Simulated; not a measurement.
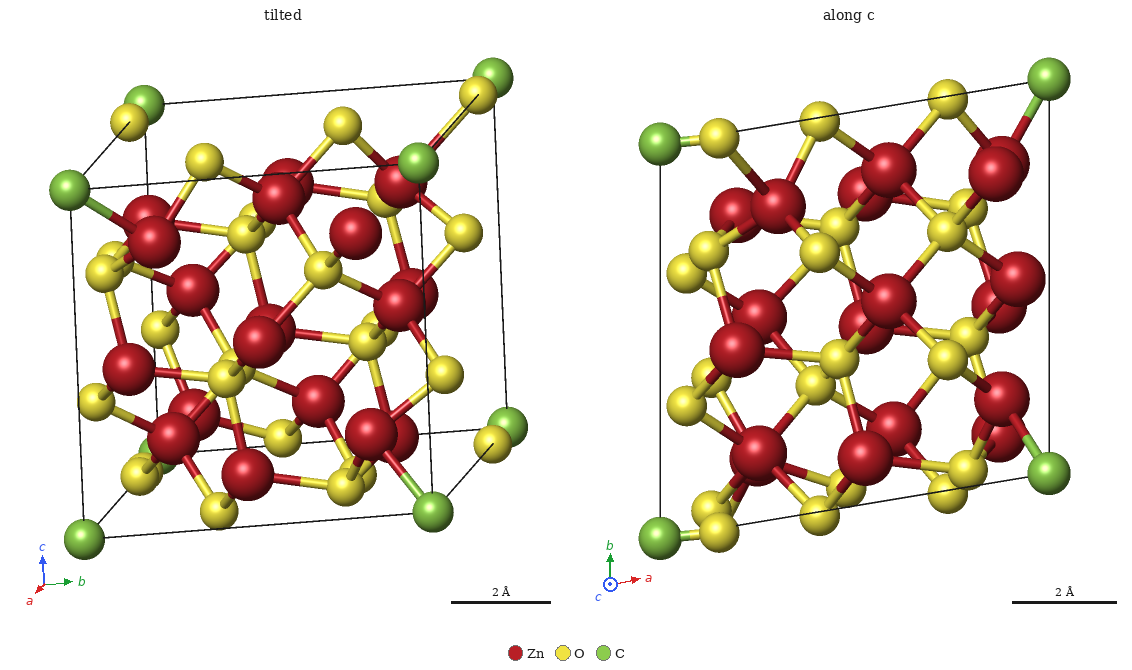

Crystal structure, ball-and-stick style, seen slightly off an axis and along the c axis. The frame is the simulation cell; atoms at its boundary are shown with their periodic copies.

Its composition is Zn18CO18. In the cell are 18 Zn, 1 C, 18 O, which makes 1 formula unit.

The structure comes from a structure listed in the Materials Project, repeated into a supercell with a point defect put in. The atoms were relaxed in a fixed cell with the program, DFT PBE, scalar-relativistic, plane waves, PAW.

Run time: the PBE relaxation behind this (37 atoms in its input) took 2.3 min of wall time on 4 threads of Arm Neoverse V2, with a peak memory of 1.9 GiB. The host was shared, so the time is rough. The program was a development build.
